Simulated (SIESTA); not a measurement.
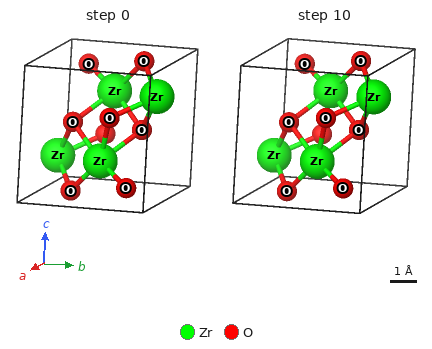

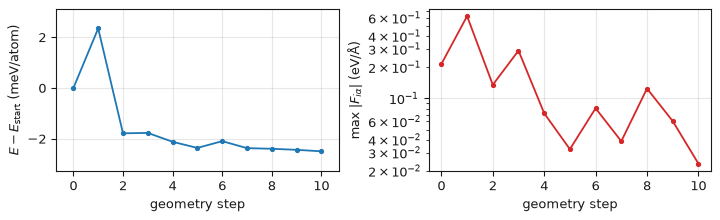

First and last geometry of a relaxation of solid ZrO2 (set up in P2_1/c), with the history of the run. Style: ball-and-stick. Shown: the cell of the calculation, slightly off an axis.

The run lets cell and atoms move.

The calculation used Kohn-Sham DFT of a periodic cell, PBEsol, PseudoDojo 0.4 standard, converted to PSML (SIESTA 5.4.2).

Input
```
SystemName                      ZrO2
SystemLabel                     ZrO2
NumberOfSpecies                 2
NumberOfAtoms                   12
%block ChemicalSpeciesLabel
  1  40 Zr
  2   8 O
%endblock ChemicalSpeciesLabel

LatticeConstant                 1.0 Ang
%block LatticeVectors
     5.1487000000     0.0000000000     0.0000000000
     0.0000000000     5.2023000000     0.0000000000
    -0.8477618041     0.0000000000     5.2551587544
%endblock LatticeVectors
AtomicCoordinatesFormat         Fractional
%block AtomicCoordinatesAndAtomicSpecies
     0.2762000000     0.4603000000     0.7090000000  1  Zr
     0.7238000000     0.9603000000     0.7910000000  1  Zr
     0.7238000000     0.5397000000     0.2910000000  1  Zr
     0.2762000000     0.0397000000     0.2090000000  1  Zr
     0.0694000000     0.1685000000     0.8463000000  2  O
     0.9306000000     0.6685000000     0.6537000000  2  O
     0.9306000000     0.8315000000     0.1537000000  2  O
     0.0694000000     0.3315000000     0.3463000000  2  O
     0.4490000000     0.7441000000     0.9792000000  2  O
     0.5510000000     0.2441000000     0.5208000000  2  O
     0.5510000000     0.2559000000     0.0208000000  2  O
     0.4490000000     0.7559000000     0.4792000000  2  O
%endblock AtomicCoordinatesAndAtomicSpecies

%block kgrid.MonkhorstPack
    4   0   0  0.0
    0   4   0  0.0
    0   0   4  0.0
%endblock kgrid.MonkhorstPack
XC.Functional                   GGA
XC.Authors                      PBEsol
PAO.BasisSize                   DZP
PAO.EnergyShift                 0.002 Ry
Mesh.Cutoff                     800 Ry
OccupationFunction              FD
ElectronicTemperature           0.05 eV
MaxSCFIterations                120
SCF.MustConverge                false
SCF.Mixer.Method                Pulay
SCF.Mixer.Weight                0.25
SCF.Mixer.History               8
SCF.DM.Tolerance                5.0e-05
SCF.H.Tolerance                 1.0e-03 eV
WriteForces                     true
Charge.Mulliken                 end
MD.TypeOfRun                    CG
MD.Steps                        40
MD.MaxForceTol                  0.01 eV/Ang
MD.MaxDispl                     0.1 Ang
WriteCoorStep                   true
AtomCoorFormatOut               Fractional
MD.VariableCell                 true
MD.MaxStressTol                 0.1 GPa
```

Run as
```bash
siesta ZrO2.fdf > ZrO2.out 2>&1
```

**Read the history and describe the run.**

The run was cut off at its time limit before the relaxation converged, so the last structure is only a point on the way. Over 10 geometry steps the energy falls by 2.5 meV per atom. Largest force component: 0.22 eV/Å at the start, 0.024 eV/Å at the end. Pressure: 2.90 GPa at the start and −0.18 GPa at the end. The largest moves relative to the cell, 0.019 Å, are those of Zr atoms. By element the largest moves are Zr 0.019 Å, O 0.018 Å. Cell: a 5.149 → 5.162 Å (+0.3 %), b 5.202 → 5.244 Å (+0.8 %), c 5.323 → 5.333 Å (+0.2 %), β 99.2° → 99.6°. Volume +1.1 %. Near-neighbour distances that change, for instance: O–Zr 2.267 → 2.245 Å, O–Zr 2.236 → 2.257 Å, Zr–Zr 3.474 → 3.494 Å, Zr–Zr 3.346 → 3.362 Å. The space group stays P2_1/c (No. 14). At step 1 the optimiser overshot: the energy rose above the start, and later steps came back. The run took 40 min on 1 thread of Arm Neoverse V1, with other jobs on the host, peak memory 0.94 GiB.
